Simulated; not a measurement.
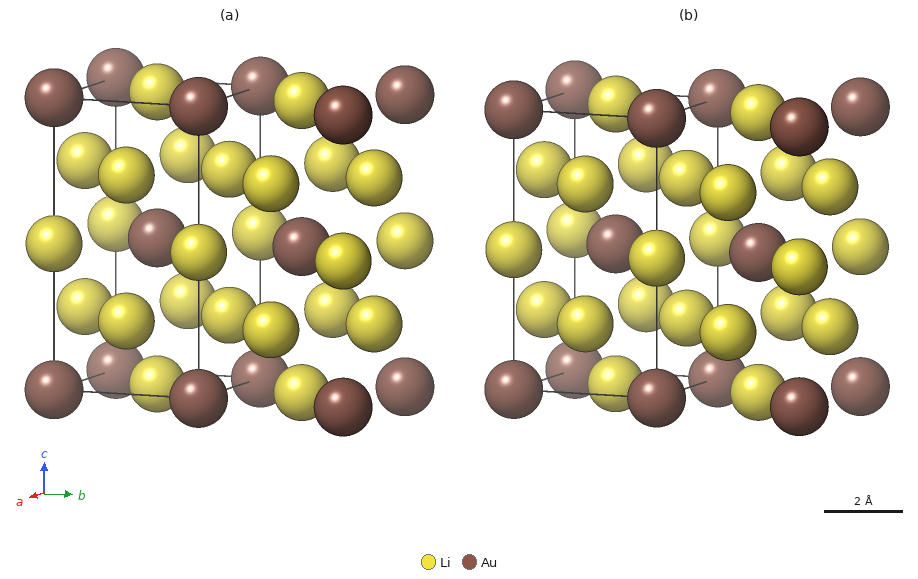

Left: a symmetric starting cell of Li$_{3}$Au. Right: the same structure after one change, at the same scale. The picture is a spheres-only view of the conventional cell (2 times the calculation's cell), repeated 1 × 2 × 1 with one cell outlined, seen slightly off an axis. Lengths and directions refer to the drawn axes.

Theory: DFT PBEsol, scalar-relativistic, plane waves, PAW. Set-up: plane-wave cutoff 420 eV; k-point mesh 14 × 14 × 14; occupations gaussian; smearing width 0.1 eV; no spin polarisation.

Question: What distinguishes the right structure from the left one?

Answer: The cell is strained by −4.2 % along c and −1.2 % across it (volume −6.6 %), the atoms keeping their fractional coordinates. No relaxation follows. The starting cell wasn't computed here and needn't be at equilibrium, so the pressure needn't be due to the change alone.

Question: And its effect?

Answer: Among the bonded contacts that change: Au–Li 2.778 → 2.705 Å, Li–Li 2.778 → 2.705 Å, Li–Li 2.865 → 2.830 Å, Au–Li 2.865 → 2.830 Å. The space group stays I4/mmm (No. 139). The pressure is 1.2 GPa (not all of it need come from the change, since the unchanged cell can be under pressure at this level too). The principal stresses (compression positive) are 1.0 GPa along c and 1.2 GPa across it. All forces vanish by symmetry.

Time and hardware: the PBEsol single point behind this (4 atoms in its input) took 25 s of wall time on one thread (processor not recorded). Launch command: `dft run input.yaml --threads 1 --pin off --max-ram 1331MiB --backend cpu --events-out ev --progress --plain --runs-dir out`. The program was a development build.
